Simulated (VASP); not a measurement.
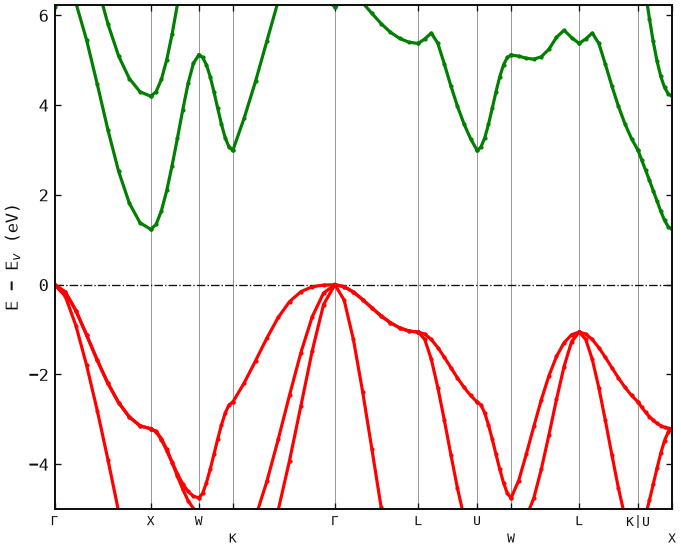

Band structure of zincblende SiC, space group F-43m, 2 atoms in the primitive cell (cubic a = 4.358 Å). Method: PBEsol, VASP PAW PBE potentials, release 64 (Si, C), no spin polarisation, no spin-orbit coupling, 10×10×10 k mesh, 520 eV cutoff (VASP 6.6.1). Energies are counted from the top of the valence band.

The bands leave a gap. The gap along this path is 1.23 eV and indirect, from the valence-band top at Γ to the conduction-band bottom at X; the smallest direct gap is 4.44 eV, at X. Three bands meet at the valence-band top at Γ: it is triply degenerate (spin aside). The direct gaps are 4.44 eV at X, 5.61 eV at U and 9.86 eV at W.

The PAW data sets were made with another functional. LDA, GGA and most meta-GGA functionals understate gaps.

Timing: the PBEsol band structure behind this (2 atoms in its input) took 15 s (wall time) on one MPI rank of Intel Xeon Platinum 8375C (Ice Lake). Command: `mpirun -np 1 vasp_std > vasp.out`. The host was shared with other jobs, which can slow a run.
